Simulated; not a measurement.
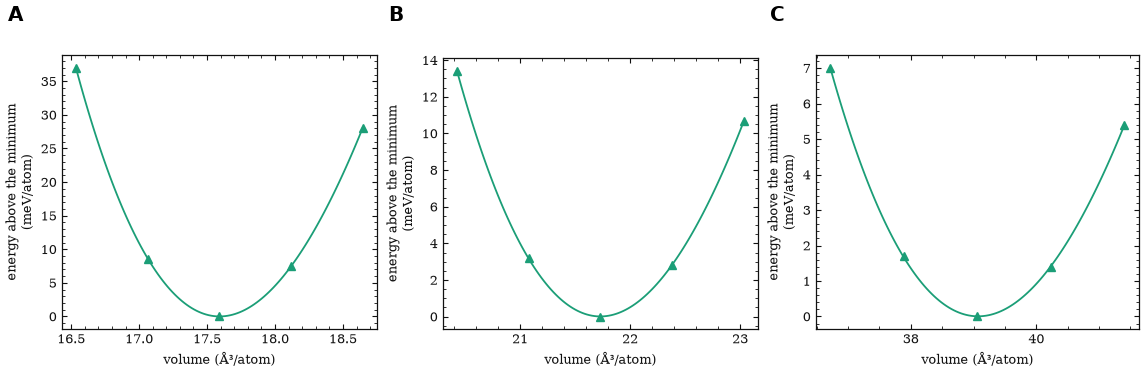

Each panel shows the energy above the minimum against volume for one of these solids: CsAu, Pm-3m (No. 221); HgPt, P4/mmm (No. 123); Sr₂BBrN₂, R-3m (No. 166).

Computed with an electronic-structure code: third-order Birch-Murnaghan fit to density functional energies at scaled volumes of the given relaxed cell, shape and atoms relaxed at each volume (as far as symmetry leaves them free); energies count from the fitted minimum; plane waves with PAW datasets, Γ-centred k mesh. Level: r2SCAN, no spin polarisation.

Which panel belongs to which solid?

A is HgPt (energy above the minimum from 0.0 meV/atom to 37.0 meV/atom, V0 17.59 Å³/atom, B0 162 GPa); B is Sr₂BBrN₂ (energy above the minimum from 0.0 meV/atom to 13.4 meV/atom, V0 21.73 Å³/atom, B0 48.8 GPa); C is CsAu (energy above the minimum from 0.0 meV/atom to 7.0 meV/atom, V0 39.07 Å³/atom, B0 14 GPa).

Cost: 15 of the runs behind this (inputs of 2 to 6 atoms) needed 10 s to 6.1 min of wall time each (median 1.7 min), on one thread of AMD EPYC (Zen 3) or Intel Xeon at 2.5 GHz (Skylake/Cascade Lake). The hosts were shared, and the program was a development build.
